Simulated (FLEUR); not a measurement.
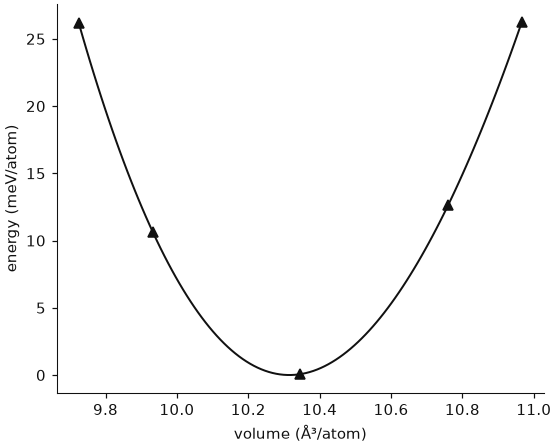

The picture above shows the energy against volume.

Calculation (FLEUR MaX-R8.1 (later development tree)): all-electron LAPW DFT, no spin polarisation; energies at scaled volumes of the given cell, shape and fractions fixed, counted from the fit's minimum, third-order Birch-Murnaghan fit. Level: SCAN.

Question: For which of these solids was it computed?
A. SiC, F-43m (No. 216)
B. Ir, Fm-3m (No. 225)
C. HfC, Fm-3m (No. 225)

Answer: A, SiC: energy from 0.06 meV/atom to 26.25 meV/atom, V0 10.31 Å³/atom, B0 226 GPa. The others give: HfC, energy from 3.88 meV/atom to 56.07 meV/atom, V0 12.32 Å³/atom, B0 250 GPa; Ir, energy from 3.52 meV/atom to 86.86 meV/atom, V0 13.86 Å³/atom, B0 411 GPa.
